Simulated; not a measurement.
**Geometry relaxation of TiNi**

The run: geometry relaxation of TiNi (P4/mmm, 2 atoms in the cell). Method and program: DFT r2SCAN, scalar-relativistic, plane waves, PAW, no spin polarisation.

The structure derives from an entry of the Crystallography Open Database. It belongs to a series of runs on one base structure; here: uniaxial strain along c, a, b and atoms relaxed: +1.5 %. Figures and captions count atoms from 1; the log counts them from 0 in places.

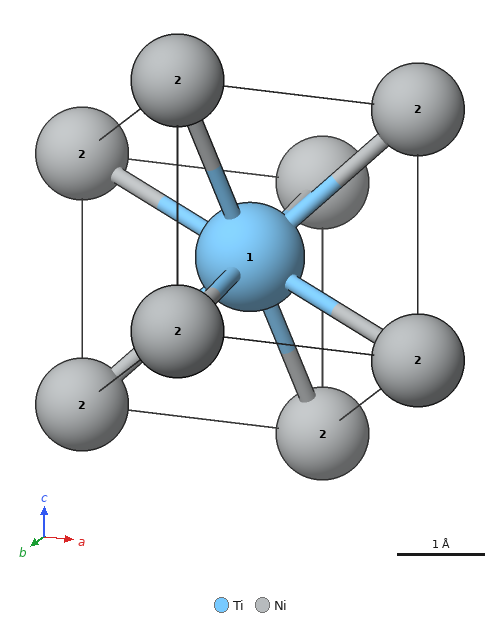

Fig. 1: The structure as given in the input (ball-and-stick view of the cell of the calculation, seen at an oblique angle; atoms are numbered from 1 in the order of the input). An atom can appear more than once, as a periodic image.

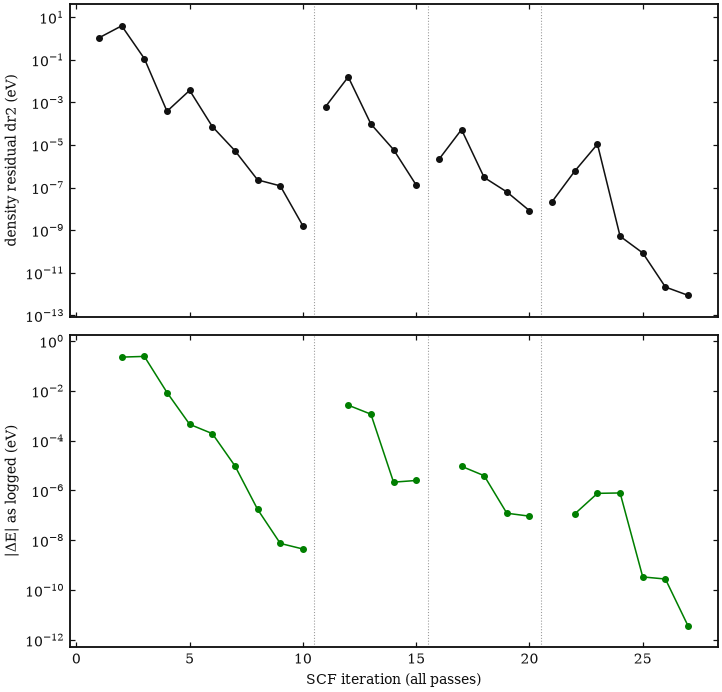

Fig. 2: Convergence of the self-consistent field: density residual dr2 and size of the energy change against the SCF iteration. The dotted lines part the SCF passes of the relaxation: geometry steps, rejected trials and re-solves on a re-selected basis. The passes take 10, 5, 5 and 7 iterations.

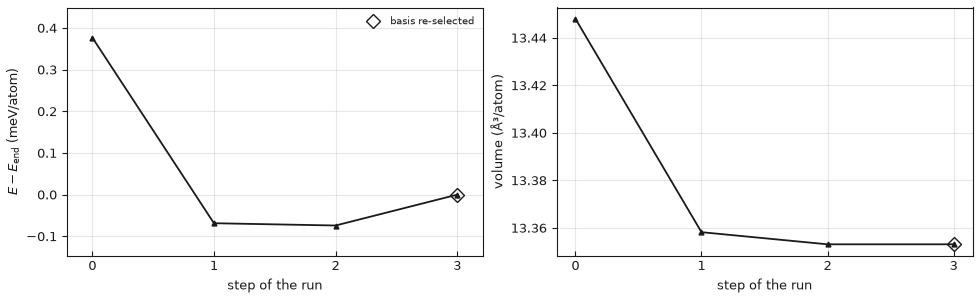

Fig. 3: Progress of the relaxation, step by step (the first geometry is step 0 here and step 1 in the log). The atoms keep their places relative to the cell (all moves are under 0.005 Å). The volume changes by −0.7 %, with a = b 2.978 → 2.967 Å (−0.4 %), c stays at 3.034 Å. Among the contacts that change: Ti1–Ni2 2.595 → 2.589 Å. The space group stays P4/mmm (No. 123). After 2 geometry steps the energy has fallen by 0.5 meV per atom. All forces vanish by symmetry, so only the cell relaxes. Pressure: −1.40 GPa at the start and −0.19 GPa at the end. A last SCF at the same geometry on a re-selected plane-wave basis shifts the energy by +0.1 meV per atom. (Atoms are counted from 1 in the order of the input.)

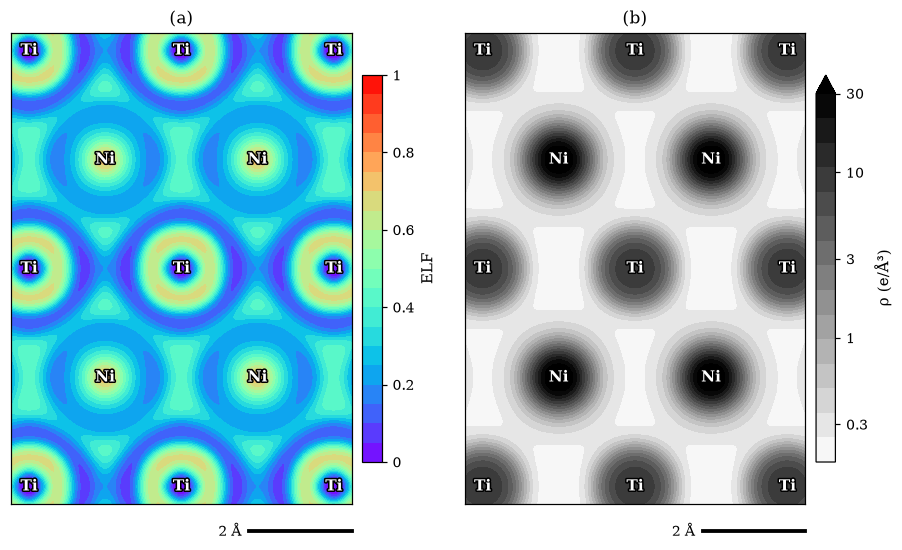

Fig. 4: (a) ELF; (b) valence electron density on the (011) plane of the conventional cell. The section cuts through Ti and Ni sites. Ti–Ni (2.59 Å): ρ at the midpoint is about 0.28 e/Å³; the ELF is about 0.25 at the midpoint; no shared electron pair. Away from the nuclei the density in this plane falls to 0.18 e/Å³ at its lowest. The strong features right at Ti and Ni lie inside the PAW spheres (semicore, d or f shells) and say nothing about bonding. The fields are those of the smooth PAW valence density.

The input and output of the run follow.

Input
```yaml
crystal:
  lattice:
    - [2.9775815384, 0.0, 0.0]
    - [0.0, 2.9775815384, 0.0]
    - [0.0, 0.0, 3.0336213415]
  atoms:
    - { symbol: Ti, position: [0.5, 0.5, 0.5] }
    - { symbol: Ni, position: [0.0, 0.0, 0.0] }
basis:
  ecutwfc: 500
kpoints:
  mp_grid: { grid: [18, 18, 18] }
hamiltonian:
  xc: r2scan
scf:
  occupations: { method: gaussian, width: 0.1 }
output:
  forces: true
  stress: true
  eigenvalues: true
  write_density: true
  write_potential: true
  elf: true
  volumetric_format: npy
relax:
  adjacent_minimum: "off"
  f_tol: 0.008
  max_steps: 40
  cell: { stress_tol: 0.015, fix: [c, angles] }
```

Run as:
```bash
dft run input.yaml --threads 1 --pin off --max-ram 2560MiB --backend cpu --events-out ev --progress --plain --runs-dir out
```

The program's output
```
Engine: dft, aarch64-unknown-linux-gnu
Pseudopotentials: kind: paw
Pseudopotential: Ti, paw, valence charge 12, recommended cutoff 500 eV (meta_gga), Ti.paw
Pseudopotential: Ni, paw, valence charge 18, recommended cutoff 500 eV (meta_gga), Ni.paw
Functional definition: r2SCAN
  parameter k0 = 0.174
  parameter k1 = 0.065
  parameter a1 = 4.9479
  exchange = r2scan_x(k0 = k0, k1 = k1, a1 = a1)
  correlation = r2scan_c
Crystal: 2 atoms, lattice volume = 26.896 Å³
Basis set: ecut = 500 eV, 707 PW (Γ), exchange–correlation on 96×96×96 points (64 copies of the dense FFT grid, shifted against one another)
Bands: 19, of which v1, the nominal top of the filled ones, is band 15 counted from 1 (14 counted from 0)
Symmetry: 16 space group operations
Space group: P4/mmm (ITA 123), of the structure as read, at distance tolerance 3.0e-5 Å
k-points: 550 of 5832
Non-local potential: Ti, projectors of the file, l = 0: 3, l = 1: 2, l = 2: 3, l = 3: 1
Non-local potential: Ni, projectors of the file, l = 0: 3, l = 1: 2, l = 2: 3, l = 3: 1
PAW form: soft (Blöchl's): semilocal exchange-correlation on the pseudo side does not see the compensation charge
PAW frozen core: Ti, regenerated for the run's functional (the file was generated under x = pbe(κ = 0.804, μ = 0.2195149727645171), c = pbe(β = 0.06672455060314922))
PAW frozen core: Ni, regenerated for the run's functional (the file was generated under x = pbe(κ = 0.804, μ = 0.2195149727645171), c = pbe(β = 0.06672455060314922))
PAW one-centre angular grid: Ti, 590 points (default); XC on 160 Gauss nodes
PAW one-centre angular grid: Ni, 590 points (default); XC on 160 Gauss nodes
Initial density: superposition of atomic densities (neutral atoms: chi_scale 0, normalization atom), corrected by the library's trained network
Initial wavefunctions: pseudopotential atomic-orbital guess
Functional: x = r2scan, c = r2scan; τ floored in thin density (d = 2e-4 eV/Å³)
SCF iter   1: F=—  HF=-8350.362766 eV  |F-HF|=—  |Δ(HF+E_count)|=         —  Δρ=6.17e-2  dr2=1.07e0  dr2_τ=6.44e-2  ethr=1.77e-3  ⟨swp⟩=3.3  Hψ=39717  notcnv=0
preconditioner: auto → none  [metal: Δε(μ)=0.003 eV  Ē_g=4.600 eV  σ=0.100 eV  W_gap=0.01  n_scr=6 (ndim 8)  ℏωp=26.8 eV  f_vac=0.000  D(μ)=2.26/eV (n_scr^D=26)  sad-step TF]
SCF iter   2: F=—  HF=-8350.590239 eV  |F-HF|=—  |Δ(HF+E_count)|=   2.27e-1  Δρ=1.36e-1  dr2=3.90e0  dr2_τ=6.24e-2  ethr=1.77e-3  ⟨swp⟩=2.8  Hψ=21801  notcnv=0  defer=4  recentre
SCF iter   3: F=—  HF=-8350.348148 eV  |F-HF|=—  |Δ(HF+E_count)|=   2.42e-1  Δρ=2.04e-2  dr2=1.13e-1  dr2_τ=3.80e-4  ethr=1.77e-3  ⟨swp⟩=2.6  Hψ=17367  notcnv=0  defer=4
SCF iter   4: F=—  HF=-8350.339548 eV  |F-HF|=—  |Δ(HF+E_count)|=   8.60e-3  Δρ=1.99e-3  dr2=3.80e-4  dr2_τ=1.08e-4  ethr=3.77e-4  ⟨swp⟩=2.0  Hψ=16033  notcnv=0
SCF iter   5: F=—  HF=-8350.340002 eV  |F-HF|=—  |Δ(HF+E_count)|=   4.53e-4  Δρ=3.76e-3  dr2=3.64e-3  dr2_τ=7.16e-5  ethr=1.27e-6  ⟨swp⟩=2.0  Hψ=18839  notcnv=0
SCF iter   6: F=—  HF=-8350.339809 eV  |F-HF|=—  |Δ(HF+E_count)|=   1.92e-4  Δρ=5.48e-4  dr2=7.30e-5  dr2_τ=3.90e-6  ethr=1.27e-6  ⟨swp⟩=2.0  Hψ=14459  notcnv=0
SCF iter   7: F=—  HF=-8350.339819 eV  |F-HF|=—  |Δ(HF+E_count)|=   9.69e-6  Δρ=1.50e-4  dr2=5.34e-6  dr2_τ=1.33e-7  ethr=2.43e-7  ⟨swp⟩=2.0  Hψ=13730  notcnv=0
SCF iter   8: F=—  HF=-8350.339819 eV  |F-HF|=—  |Δ(HF+E_count)|=   1.74e-7  Δρ=3.45e-5  dr2=2.29e-7  dr2_τ=3.12e-9  ethr=1.78e-8  ⟨swp⟩=1.1  Hψ=10555  notcnv=0
SCF iter   9: F=—  HF=-8350.339819 eV  |F-HF|=—  |Δ(HF+E_count)|=   7.48e-9  Δρ=2.39e-5  dr2=1.20e-7  dr2_τ=6.86e-10  ethr=3.33e-10  ⟨swp⟩=7.6  Hψ=61213  notcnv=0
SCF iter  10: F=-8350.339819 eV  HF=-8350.339819 eV  |F-HF|=1.08e-9  |Δ(HF+E_count)|=   4.46e-9  Δρ=3.23e-6  dr2=1.59e-9  dr2_τ=2.46e-11  ethr=3.33e-10  ⟨swp⟩=7.0  Hψ=59367  notcnv=0
SCF 1 converged in 10 iterations: F = -8350.339819 eV  dr2 = 1.59e-9
  greatest PAW one-centre occupation: 1.001 electrons in one spin orbital (limit 2), on the Ni atom at site 1 (counted from 0), in its partial waves of l = 1
relax step   1: F+E_penalty+E_count = -8350.33981878 eV  Δ(F+E_penalty+E_count) = +0.000e0 eV  max|allowed force component| = 2.692e-29 eV/Å  Δτ_max = 0.0000 Å  P = -1.397 GPa  Ω = 26.896 Å³  fix = [c, alpha, beta, gamma]  reactions: c -1.686 GPa  (10 SCF iters, dr2 threshold 1.00e-7 eV, accepted)
Crystal: 2 atoms, lattice volume = 26.716 Å³
Initial density: handed on by an earlier stage of this run
Initial wavefunctions: those handed on with the density
iter 1 solved again at ethr=2.31e-6 eV; its pass at ethr=3.10e-3 eV (dr2=6.94e-4 eV) is discarded
SCF iter   1: F=—  HF=-8350.339211 eV  |F-HF|=—  |Δ(HF+E_count)|=         —  Δρ=1.86e-3  dr2=6.29e-4  dr2_τ=9.08e-4  ethr=2.31e-6  ⟨swp⟩=2.0  Hψ=52940  notcnv=0
preconditioner: auto → none  [metal: Δε(μ)=0.001 eV  Ē_g=4.270 eV  σ=0.100 eV  W_gap=0.01  n_scr=6 (ndim 8)  ℏωp=26.9 eV  f_vac=0.000  D(μ)=2.46/eV (n_scr^D=26)]
SCF iter   2: F=—  HF=-8350.341870 eV  |F-HF|=—  |Δ(HF+E_count)|=   2.66e-3  Δρ=8.41e-3  dr2=1.56e-2  dr2_τ=1.16e-4  ethr=2.10e-6  ⟨swp⟩=2.0  Hψ=18845  notcnv=0  recentre
SCF iter   3: F=—  HF=-8350.340709 eV  |F-HF|=—  |Δ(HF+E_count)|=   1.16e-3  Δρ=6.68e-4  dr2=9.62e-5  dr2_τ=2.88e-6  ethr=2.10e-6  ⟨swp⟩=2.0  Hψ=18311  notcnv=0
SCF iter   4: F=—  HF=-8350.340707 eV  |F-HF|=—  |Δ(HF+E_count)|=   2.16e-6  Δρ=1.91e-4  dr2=6.03e-6  dr2_τ=3.19e-7  ethr=3.21e-7  ⟨swp⟩=1.0  Hψ=10451  notcnv=0
SCF iter   5: F=-8350.340710 eV  HF=-8350.340710 eV  |F-HF|=2.32e-7  |Δ(HF+E_count)|=   2.52e-6  Δρ=3.56e-5  dr2=1.31e-7  dr2_τ=1.87e-8  ethr=6.67e-10  ⟨swp⟩=8.0  Hψ=77720  notcnv=0
SCF 2 converged in 5 iterations: F = -8350.340710 eV  dr2 = 1.31e-7
relax step   2: F+E_penalty+E_count = -8350.34071002 eV  Δ(F+E_penalty+E_count) = -8.912e-4 eV  max|allowed force component| = 1.256e-28 eV/Å  Δτ_max = 0.0000 Å  P = -0.248 GPa  Ω = 26.716 Å³  energy of the carried Pulay correction = +1.448e-4 eV  fix = [c, alpha, beta, gamma]  reactions: c -0.610 GPa  (5 SCF iters, dr2 threshold 2.00e-7 eV, accepted)
Crystal: 2 atoms, lattice volume = 26.706 Å³
iter 1 solved again at ethr=7.67e-9 eV; its pass at ethr=3.10e-3 eV (dr2=2.30e-6 eV) is discarded
SCF iter   1: F=—  HF=-8350.340715 eV  |F-HF|=—  |Δ(HF+E_count)|=         —  Δρ=1.11e-4  dr2=2.09e-6  dr2_τ=3.02e-6  ethr=7.67e-9  ⟨swp⟩=2.0  Hψ=51889  notcnv=0
preconditioner: auto → none  [metal: Δε(μ)=0.004 eV  Ē_g=4.270 eV  σ=0.100 eV  W_gap=0.02  n_scr=6 (ndim 8)  ℏωp=26.9 eV  f_vac=0.000  D(μ)=2.45/eV (n_scr^D=26)]
SCF iter   2: F=—  HF=-8350.340724 eV  |F-HF|=—  |Δ(HF+E_count)|=   9.36e-6  Δρ=4.92e-4  dr2=5.27e-5  dr2_τ=3.62e-7  ethr=6.97e-9  ⟨swp⟩=2.0  Hψ=18829  notcnv=0  recentre
SCF iter   3: F=—  HF=-8350.340720 eV  |F-HF|=—  |Δ(HF+E_count)|=   3.92e-6  Δρ=4.25e-5  dr2=2.98e-7  dr2_τ=2.81e-8  ethr=6.97e-9  ⟨swp⟩=2.0  Hψ=18306  notcnv=0
SCF iter   4: F=—  HF=-8350.340721 eV  |F-HF|=—  |Δ(HF+E_count)|=   1.22e-7  Δρ=2.36e-5  dr2=6.25e-8  dr2_τ=7.15e-9  ethr=9.93e-10  ⟨swp⟩=1.8  Hψ=11782  notcnv=0
SCF iter   5: F=-8350.340721 eV  HF=-8350.340721 eV  |F-HF|=4.44e-9  |Δ(HF+E_count)|=   9.30e-8  Δρ=6.11e-6  dr2=8.24e-9  dr2_τ=2.85e-10  ethr=3.82e-11  ⟨swp⟩=6.1  Hψ=63570  notcnv=0
SCF 3 converged in 5 iterations: F = -8350.340721 eV  dr2 = 8.24e-9
relax step   3: F+E_penalty+E_count = -8350.34072068 eV  Δ(F+E_penalty+E_count) = -1.066e-5 eV  max|allowed force component| = 1.676e-29 eV/Å  Δτ_max = 0.0000 Å  P = -0.184 GPa  Ω = 26.706 Å³  energy of the carried Pulay correction = +1.531e-4 eV  fix = [c, alpha, beta, gamma]  reactions: c -0.547 GPa  (5 SCF iters, dr2 threshold 1.15e-8 eV, accepted)
Initial wavefunctions: pseudopotential atomic-orbital guess (no wavefunctions were taken with the density)
iter 1 solved again at ethr=1.04e-9 eV; its pass at ethr=3.10e-3 eV (dr2=3.12e-7 eV) is discarded
SCF iter   1: F=—  HF=-8350.340573 eV  |F-HF|=—  |Δ(HF+E_count)|=         —  Δρ=2.09e-5  dr2=2.19e-8  dr2_τ=9.55e-8  ethr=1.04e-9  ⟨swp⟩=4.7  Hψ=80887  notcnv=0
SCF iter   2: F=—  HF=-8350.340573 eV  |F-HF|=—  |Δ(HF+E_count)|=   1.15e-7  Δρ=5.31e-5  dr2=5.94e-7  dr2_τ=8.27e-9  ethr=7.31e-11  ⟨swp⟩=2.0  Hψ=18893  notcnv=0
SCF iter   3: F=—  HF=-8350.340573 eV  |F-HF|=—  |Δ(HF+E_count)|=   7.67e-7  Δρ=2.15e-4  dr2=1.09e-5  dr2_τ=1.16e-7  ethr=7.31e-11  ⟨swp⟩=2.8  Hψ=20494  notcnv=0  recentre
SCF iter   4: F=—  HF=-8350.340573 eV  |F-HF|=—  |Δ(HF+E_count)|=   7.95e-7  Δρ=2.29e-6  dr2=5.19e-10  dr2_τ=1.50e-10  ethr=7.31e-11  ⟨swp⟩=2.6  Hψ=19807  notcnv=0
SCF iter   5: F=—  HF=-8350.340573 eV  |F-HF|=—  |Δ(HF+E_count)|=  3.38e-10  Δρ=1.42e-6  dr2=8.55e-11  dr2_τ=7.47e-11  ethr=1.73e-12  ⟨swp⟩=1.5  Hψ=11757  notcnv=0
SCF iter   6: F=—  HF=-8350.340573 eV  |F-HF|=—  |Δ(HF+E_count)|=  2.78e-10  Δρ=1.63e-7  dr2=2.15e-12  dr2_τ=1.02e-12  ethr=1.00e-12  ⟨swp⟩=2.1  Hψ=17577  notcnv=0
SCF iter   7: F=-8350.340573 eV  HF=-8350.340573 eV  |F-HF|=0.00e0  |Δ(HF+E_count)|=  3.64e-12  Δρ=5.86e-8  dr2=8.75e-13  dr2_τ=9.72e-14  ethr=1.00e-12  ⟨swp⟩=5.1  Hψ=44530  notcnv=0
SCF 4 converged in 7 iterations: F = -8350.340573 eV  dr2 = 8.75e-13
relax step   4: F+E_penalty+E_count = -8350.34057252 eV  Δ(F+E_penalty+E_count) = +1.482e-4 eV  max|allowed force component| = 2.682e-29 eV/Å  Δτ_max = 0.0000 Å  P = -0.190 GPa  Ω = 26.706 Å³  fix = [c, alpha, beta, gamma]  reactions: c -0.551 GPa  stress off target by 9.26e-3 GPa on what of the cell is left free  SCF on the basis re-selected at this cell (its energy is not comparable with the rows above)  (7 SCF iters)
basis re-selected at this cell: Δ(F+E_penalty+E_count) = +1.482e-4 eV, ΔP = -0.006 GPa vs the last step (what re-selecting the basis moved, of the pressure what is left beyond the Pulay correction that the steps carried, after the strain that the cell walked since its last selection, with what the two solves' SCF thresholds leave and, on support functions, any second-order correction that the steps lacked; it is no measure of the basis error at this ecutwfc). This SCF's stress stands 9.26e-3 GPa from its target on what of the cell is left free (relax.cell.stress_tol is 1.50e-2 GPa) and its largest allowed force component is 2.68e-29 eV/Å (relax.f_tol is 8.00e-3 eV/Å): within both
SCF converged after 7 iterations
Free energy (F): -8350.340573 eV
Harris-Foulkes:  -8350.340573 eV  (|F-HF|=0.00e0)
Internal energy: -8350.328310 eV  (E = F + TS)
E sigma→0 (E₀):  -8350.334441 eV
Entropy (-TS):   -0.012263 eV (-6.131 meV/atom)
Fermi energy:    16.424258 eV
--- Per-component energies (eV) ---
  E_band       = -484.273121
  E_kinetic    = 556.172827
  E_local      = -4577.932973  (includes V_loc(G=0)·N_el)
  E_nonlocal   = 644.542363
  E_hartree    = 1932.385075
  E_xc         = -172.672018
  E_vxc        = -251.631481  (∫ρ·V_xc dr)
  E_paw        = -2699.459926  (= ΣΔE_a)
  E_vpaw       = -738.377017  (= ΣTr[D̂ρ^β])
  E_aug_tail   = 0.000318  (compensation charges beyond the density's cutoff)
  E_vtau       = 18.182695  (kinetic-family band-sum trace: ∫τ·v_τ [+ j·A + Jᵃ·Aᵃ] dr)
  E_ewald      = -4032.810448
  E_core_change = -0.553526  (= ΣΔE_core)
  E_smearing   = -0.012263  (= −TS)
  E_closure    = -0.000000  (closes the sum)
  Σ components = -8350.340573   (vs F -8350.340573, Δ=0.00e0)
--- Forces (eV/Å), atoms counted from 1 ---
  atom   1  Ti     0.00000000     0.00000000     0.00000000
  atom   2  Ni     0.00000000     0.00000000     0.00000000
  max |Σ_I F_I| component: 5.36e-29 eV/Å
--- Stress (GPa, compression-positive) ---
       -0.009260       0.000000       0.000000
        0.000000      -0.009260       0.000000
        0.000000       0.000000      -0.550834
  P = ⅓ Tr σ = -0.1898 GPa (-1.898 kbar)
--- Band table (eV; the first three rows and the last of 550) ---
  k-point 0: bands = ["-90.7861", "-49.6943", "-49.6892", "-49.6892", "-43.2177", "-18.2741", "-18.2422", "-18.2422", "8.0713", "12.3171", "12.3672", "14.3145", "14.3145", "14.3937", "16.8772", "17.0074", "19.1052", "19.1052", "19.1468"]
  k-point 1: bands = ["-90.7861", "-49.6947", "-49.6892", "-49.6892", "-43.2168", "-18.2824", "-18.2416", "-18.2416", "8.1329", "12.3407", "12.3921", "14.3113", "14.3113", "14.4015", "16.8507", "17.0119", "19.0258", "19.0258", "19.1373"]
  k-point 2: bands = ["-90.7860", "-49.6960", "-49.6891", "-49.6891", "-43.2143", "-18.3061", "-18.2399", "-18.2399", "8.3159", "12.4074", "12.4656", "14.3024", "14.3024", "14.4241", "16.7723", "17.0188", "18.8099", "18.8099", "19.1096"]
  k-point 549: bands = ["-90.7835", "-49.7039", "-49.7031", "-49.7031", "-43.1257", "-18.4893", "-18.4893", "-18.4584", "13.3952", "13.4488", "13.4488", "14.0303", "14.1203", "14.1203", "15.0916", "15.1495", "19.6799", "19.7859", "22.9591"]
--- Relaxed structure (3 steps of the walk, 3 accepted, 1 SCFs on fresh bases) ---
  F+E_penalty+E_count = -8350.34057252 eV   max|allowed force component| = 2.682e-29 eV/Å   (the final SCF, on the basis selected at the relaxed cell)
  cell:  # Å, volume = 26.7062 Å³
    - [2.9670539591627048, 0.0, 0.0]
    - [0.0, 2.9670539591627048, 0.0]
    - [0.0, 0.0, 3.0336213415]
  atoms:
    - { symbol: Ti, position: [0.5, 0.5, 0.5] }
    - { symbol: Ni, position: [1.3264661164152242e-36, 1.2633010630004785e-37, 0.0] }
```

Trajectory as extended XYZ (Å, eV, eV/Å), 4 frames, from step=1 to step=4
```
2
Lattice="2.9776 0.0000 0.0000 0.0000 2.9776 0.0000 0.0000 0.0000 3.0336" Properties=species:S:1:pos:R:3:forces:R:3 step=1 energy=-8350.33982 pressure_GPa=-1.40
Ti    1.4888    1.4888    1.5168    0.0000   0.0000   0.0000
Ni    0.0000    0.0000    0.0000    0.0000   0.0000   0.0000
2
Lattice="2.9676 0.0000 0.0000 0.0000 2.9676 0.0000 0.0000 0.0000 3.0336" Properties=species:S:1:pos:R:3:forces:R:3 step=2 energy=-8350.34071 pressure_GPa=-0.25
Ti    1.4838    1.4838    1.5168    0.0000   0.0000   0.0000
Ni    0.0000    0.0000    0.0000    0.0000   0.0000   0.0000
2
Lattice="2.9671 0.0000 0.0000 0.0000 2.9671 0.0000 0.0000 0.0000 3.0336" Properties=species:S:1:pos:R:3:forces:R:3 step=3 energy=-8350.34072 pressure_GPa=-0.18
Ti    1.4835    1.4835    1.5168    0.0000   0.0000   0.0000
Ni    0.0000    0.0000    0.0000    0.0000   0.0000   0.0000
2
Lattice="2.9671 0.0000 0.0000 0.0000 2.9671 0.0000 0.0000 0.0000 3.0336" Properties=species:S:1:pos:R:3:forces:R:3 step=4 energy=-8350.34057 pressure_GPa=-0.19
Ti    1.4835    1.4835    1.5168    0.0000   0.0000   0.0000
Ni    0.0000    0.0000    0.0000    0.0000   0.0000   0.0000
```

Summary

| quantity | value |
| --- | --- |
| outcome | converged |
| space group (tolerance 0.01 Å) | P4/mmm (123) |
| electrons treated | 30 |
| free energy | −8350.3406 eV |
| Fermi energy | 16.424 eV |
| gap on the k-point mesh | none (metallic) |
| pressure | −0.19 GPa |
| final volume | 26.71 Å³ |
| largest force (length of the vector) at the end | under 0.001 eV/Å |
| final cell | a = 2.967 Å, b = 2.967 Å, c = 3.034 Å, α = 90.00°, β = 90.00°, γ = 90.00° |
| hardware | 1 thread of Arm Neoverse V2, 24 GiB of memory available, shared host |
| wall time | 2.3 min |
| peak memory | 0.65 GiB |

The run has no spin polarisation, so a magnetic state may lie lower.
